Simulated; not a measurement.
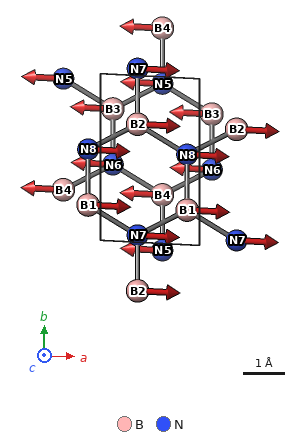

The lowest mode of solid BN, space group P6₃/mmc (No. 194), at the zone centre of a doubled cell. The red arrows give the relative displacements of the atoms. Style: ball-and-stick. Shown: the cell of the calculation, along the c axis.

These are results of DFT PBEsol, scalar-relativistic, plane waves, PAW, not measurements.

Input
```yaml
crystal:
  lattice:
    - [-2.5043488586, 0.0, 0.0]
    - [-1.0e-10, 4.337659463, 0.0]
    - [1.2521744293, -2.1688297315, -7.0190965611]
  atoms:
    - { symbol: B, position: [0.875, 0.2083333333, 0.75] }
    - { symbol: B, position: [0.375, 0.7083333333, 0.75] }
    - { symbol: B, position: [0.125, 0.7916666667, 0.25] }
    - { symbol: B, position: [0.625, 0.2916666667, 0.25] }
    - { symbol: "N", position: [0.625, 0.9583333333, 0.25] }
    - { symbol: "N", position: [0.125, 0.4583333333, 0.25] }
    - { symbol: "N", position: [0.375, 0.0416666667, 0.75] }
    - { symbol: "N", position: [0.875, 0.5416666667, 0.75] }
basis:
  ecutwfc: 420
kpoints:
  mp_grid: { grid: [10, 10, 10] }
hamiltonian:
  xc: pbesol
scf:
  occupations: { method: gaussian, width: 0.05 }
output:
  eigenvalues: true
phonons:
  method: fd
  supercell: [1, 1, 1]
  amplitude: 0.02
  eigenvectors: true
  dielectric: false
```

Launched with:
```bash
dft run input.yaml --threads 2 --pin off --max-ram 5120MiB --backend cpu --events-out ev --progress --plain --runs-dir out
```

Frequencies are those without the non-analytic (LO–TO) term.

### Is this crystal at a minimum with respect to the drawn distortion?

Yes: this softest mode has a real frequency, and so have all others here. That speaks for this wave vector alone: the rest of the zone isn't judged here. This is a doubly degenerate mode (one member of the set is drawn) at 1.01 THz, the lowest level (the three translations aside). All motion is along a of the drawn cell; whole layers move rigidly against one another; the kinetic energy is shared as N 56 %, B 44 %. It repeats in both halves of the doubled cell: it is a zone-centre mode of the crystal.

Cost: the PBEsol phonon run behind this needed 2.6 min of wall time on 2 threads of Arm Neoverse V1, with a peak memory of 1 GiB. The host was shared, so the time is rough. The program was a development build.
